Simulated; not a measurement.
System: Ti$_{2}$AlC.

The calculation's input:

```
crystal:
  lattice:
    - [3.0574483753, 0.0, 0.0]
    - [-1.5287241876, 2.6478279638, 0.0]
    - [0.0, 0.0, 13.68598019]
  atoms:
    - { symbol: Ti, position: [0.33333333, 0.66666667, 0.08401311] }
    - { symbol: Ti, position: [0.66666667, 0.33333333, 0.58401311] }
    - { symbol: Ti, position: [0.66666667, 0.33333333, 0.91598689] }
    - { symbol: Ti, position: [0.33333333, 0.66666667, 0.41598689] }
    - { symbol: Al, position: [0.33333333, 0.66666667, 0.75] }
    - { symbol: Al, position: [0.66666667, 0.33333333, 0.25] }
    - { symbol: C, position: [0.0, 0.0, 0.0] }
    - { symbol: C, position: [0.0, 0.0, 0.5] }
basis:
  ecutwfc: 420
kpoints:
  mp_grid: { grid: [12, 12, 4] }
hamiltonian:
  xc: pbesol
scf:
  occupations: { method: gaussian, width: 0.1 }
output:
  forces: true
  stress: true
  eigenvalues: true
  write_density: true
  write_potential: true
  elf: true
  volumetric_format: npy
relax:
  adjacent_minimum: "off"
  f_tol: 0.005
  max_steps: 80
  cell: { stress_tol: 0.05 }
```

Launched as:

```sh
dft run input.yaml --threads 2 --pin off --max-ram 6144MiB --backend cpu --events-out ev --progress --plain --runs-dir out
```

Below, planes, directions and counts refer to the conventional cell (a = 3.04 Å, b = 3.04 Å, c = 13.64 Å, α = 90.00°, β = 90.00°, γ = 120.00°).

The fields are those of the run's last geometry, not of the input's.

Space group P6₃/mmc; a structure from a database of computed crystals, not necessarily the ambient phase; computed without spin polarisation.

The calculation used an electronic-structure code, DFT PBEsol, scalar-relativistic, plane waves, PAW.

### Predict the valence pseudo-density and electron localisation function between the atoms.

Ti–C (2.09 Å): ρ is about 0.58 e/Å³ halfway; the ELF peaks at about 0.75 in the valence shell of C, 0.7 Å from its nucleus, and is about 0.25 at the midpoint.
Ti–Ti (2.87 Å): the density is about 0.24 e/Å³ at the midpoint; the ELF is about 0.20 at the midpoint: no localised pair shows between them.
Ti–Al (2.87 Å): ρ at the midpoint is about 0.2 e/Å³; the ELF is about 0.45 at the midpoint.

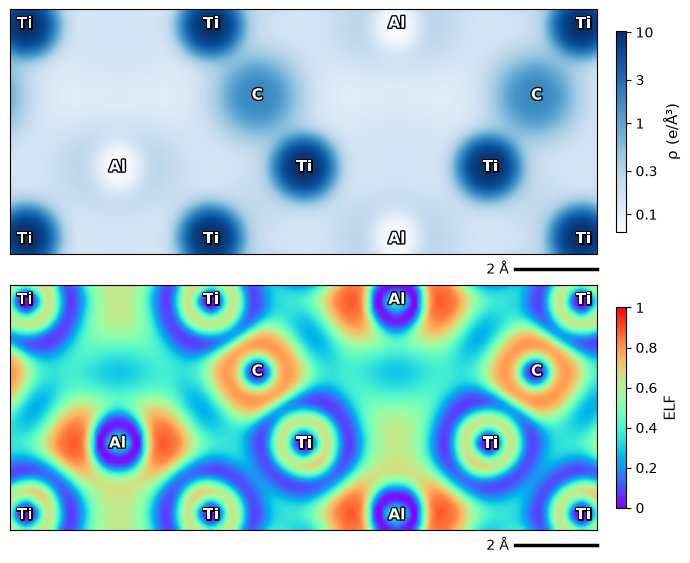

Computed valence pseudo-density and electron localisation function on the (110) plane of the conventional cell, in this order. 

Time and hardware: a run of the PBEsol cell relaxation behind this (8 atoms in its input) needed 19 s on 2 threads of Intel Xeon 6975P-C (Granite Rapids), with a peak memory of 0.57 GiB. The host was shared, so the time is rough. The program was a development build.
